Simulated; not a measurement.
Si15Te and related structures: several calculations on one system

## 1. Relaxation

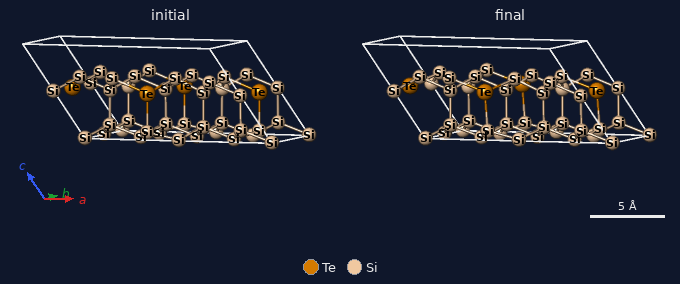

The structure of a defect cell of composition Si15Te (cell charge +1) before (left) and after (right) a relaxation, at one scale.

A ball-and-stick model of the conventional cell (2 times the calculation's cell) (origin shifted), seen from a free direction. Lengths and directions refer to the drawn axes.

Case: Te on a Si site (a), charge +1, atoms relaxed at the host's cell.

Method: DFT PBE, scalar-relativistic, plane waves, PAW. Settings: plane-wave cutoff 420 eV; k-point mesh 2 × 2 × 2; occupations gaussian; smearing width 0.01 eV; collinear spin; atoms relaxed in a fixed cell; force threshold 0.025 eV/Å; at most 45 steps.

**Summarise the run.**

The atom that moves furthest is the Te atom (0.20 Å along [−1 0 2]). By element the largest moves are Te 0.20 Å, Si 0.19 Å. The cell doesn't change. Near-neighbour distances that change, for instance: Si–Si 2.274 → 2.315 Å, Si–Te 2.671 → 2.643 Å, Si–Si 2.303 → 2.329 Å, Si–Te 2.619 → 2.643 Å. Among the angles between lasting bonds that change: Te–Si–Si 103.1° → 96.4°, Te–Si–Si 101.6° → 107.5°, Si–Te–Si 108.1° → 113.8°. After 6 geometry steps the energy has fallen by 68.4 meV per cell of the calculation. Largest force component: 0.45 eV/Å at the start, 0.0086 eV/Å at the end. The program noted that the starting moments weren't kept.

Limits of the set-up: the k-point mesh is coarse for a cell with partly filled bands; the periodic images lie only 7.7 Å apart, so the values are limited by the cell's size; the cell is charged, on a uniform background, and energies carry no finite-size correction.

## 2. Relaxation

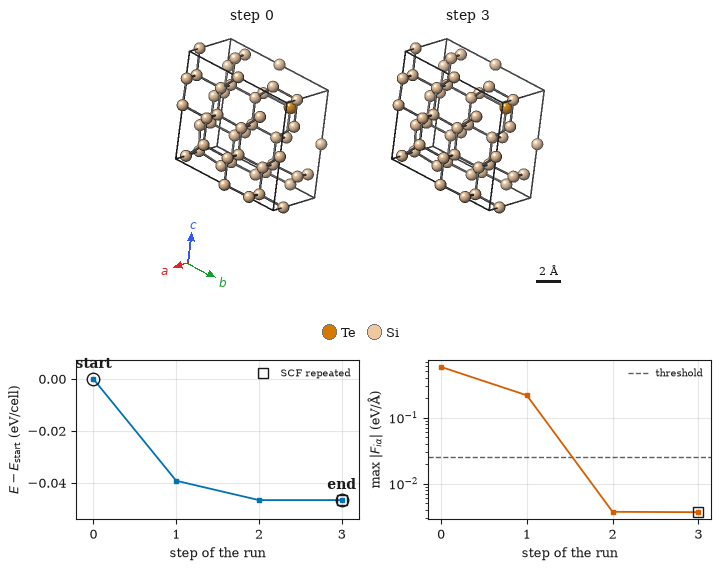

First and last geometry of a relaxation of a defect cell of composition Si₃₁Te (cell charge +2), with the history of the run. Style: ball-and-stick. Shown: the cell of the calculation, slightly off an axis.

Case: Te on a Si site (a), charge +2, atoms relaxed at the host's cell.

All numbers below come from DFT LDA, scalar-relativistic, plane waves, PAW. Settings: plane-wave cutoff 420 eV; k-point mesh 3 × 3 × 3; occupations gaussian; smearing width 0.02 eV; no spin polarisation; atoms relaxed in a fixed cell; force threshold 0.025 eV/Å; at most 45 steps.

Q: What do the curves and the structures tell?

A: It converged. The largest move is that of a Si atom, 0.065 Å along [−1 −2 −2]. By element the largest moves are Si 0.065 Å, Te 0.038 Å. The cell stays as it was. Some distances before and after: Si–Si 2.275 → 2.321 Å, Si–Te 2.630 → 2.592 Å, Si–Si 2.345 → 2.321 Å, Si–Si 2.308 → 2.321 Å. Among the angles between lasting bonds that change: Te–Si–Si 101.2° → 103.6°, Si–Si–Si 117.0° → 114.7°. After 2 accepted moves (3 points after the start) the energy has fallen by 46.6 meV per cell of the calculation. The largest force component goes from 0.59 to 0.0037 eV/Å. 1 step only repeated the SCF at the same geometry.

Limits of the set-up: the cell is charged, on a uniform background, and energies carry no finite-size correction.

## 3. Defect

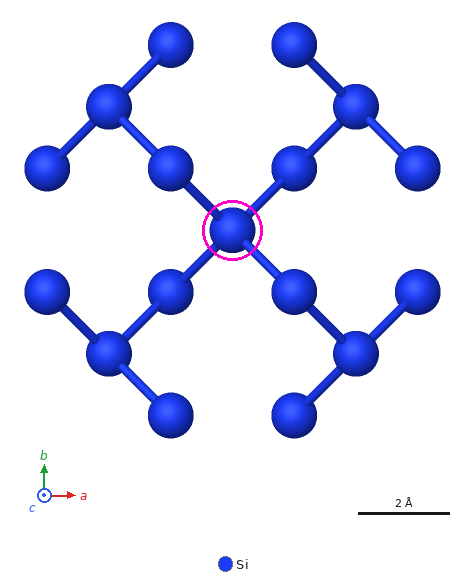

Perfect Si. A ball-and-stick model of the atoms within 5.4 Å of one point, in a slice 3.4 Å thick across the line of sight, seen along the c axis.

All numbers below come from DFT PBE, scalar-relativistic, plane waves, PAW. Settings: plane-wave cutoff 420 eV; k-point mesh 2 × 2 × 2; occupations gaussian; smearing width 0.01 eV; mesh shifted by (0.5, 0.5, 0.5); no spin polarisation. The cell is small and the k-mesh coarse, so the numbers are rough. A uniform background neutralises the charged cell. The axes drawn are those of the host's conventional cell.

A silicon atom is replaced by tellurium at the ringed place, in charge state +2. The supercell has 32 sites, and the atoms are relaxed at the host's cell.

### Predict the relaxed surroundings of the defect.

In the host the Si atom has 4 Si at 2.37 Å; the Te atom ends with 4 Si at 2.63 Å. Of the host's atoms, a silicon atom moves furthest from its site, by 0.26 Å.

The relaxed defect, seen from the same direction:

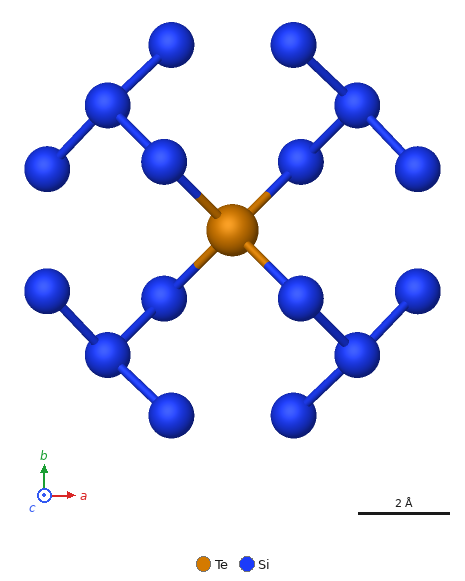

Wall times, where recorded: PBE single point (32 atoms), 35 s; PBE relaxation (2 runs, 16 to 32 atoms), 67 s to 1.7 min each; LDA relaxation (32 atoms), 3.5 min. They ran on 4 threads of Intel Xeon at 2.1 GHz (Emerald Rapids). Launch command: `dft run input.yaml --threads 4 --pin off --max-ram 8192MiB --backend cpu --events-out ev --progress --plain --runs-dir out`. Each time covers all that its run computed. The machines were shared, and the program was a development build.
